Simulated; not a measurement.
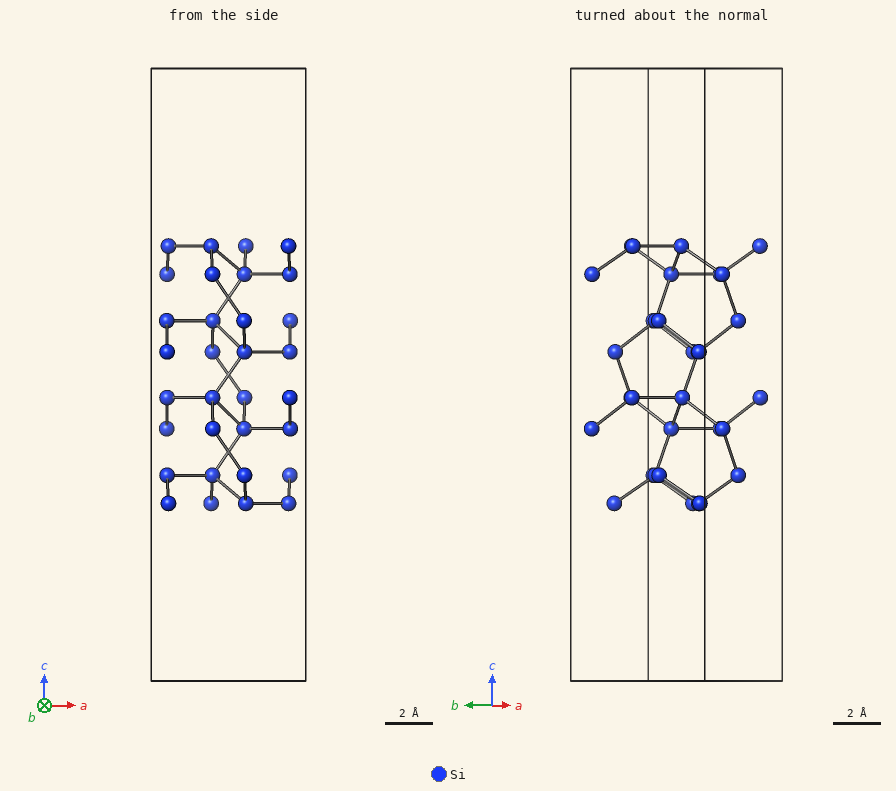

A ball-and-stick picture of a periodic slab, seen from the side and turned about the normal. The surface normal points up in side views; the box is the simulation cell.

The cell holds 32 Si. The slab was cut from bulk Si (Ia-3).

Question: What height do the atoms span?

Answer: About 11 Å from the lowest to the highest atom, with about 15 Å of vacuum to the next image.

Question: State the number of planes and their content from above.

Answer: Eight planes: Si / Si / Si / Si / Si / Si / Si / Si.

Question: Give the Miller indices of the face.

Answer: (1 0 0).

Results below were computed with DFT r2SCAN, scalar-relativistic, plane waves, PAW; the settings were plane-wave cutoff 500 eV, k-point mesh 5×5×1, Gaussian smearing of 0.1 eV, no spin polarisation.

Question: What is the work function on either side?

Answer: 5.00 eV on both faces.

Origin of the cell: a structure as deposited in the Crystallography Open Database, from which, or from its relaxed cell, a slab was cut. The atoms were relaxed in a fixed cell with the program, DFT r2SCAN, scalar-relativistic, plane waves, PAW.

The r2SCAN relaxation behind this (32 atoms in its input) took 1.9 min (wall time) on 4 threads of AMD EPYC 9R45 (Zen 5), with a peak memory of 4.8 GiB. Launch command: `dft run input.yaml --threads 4 --pin off --max-ram 10240MiB --backend cpu --events-out ev --progress --plain --runs-dir out`. The host was shared with other jobs. The program was a development build.
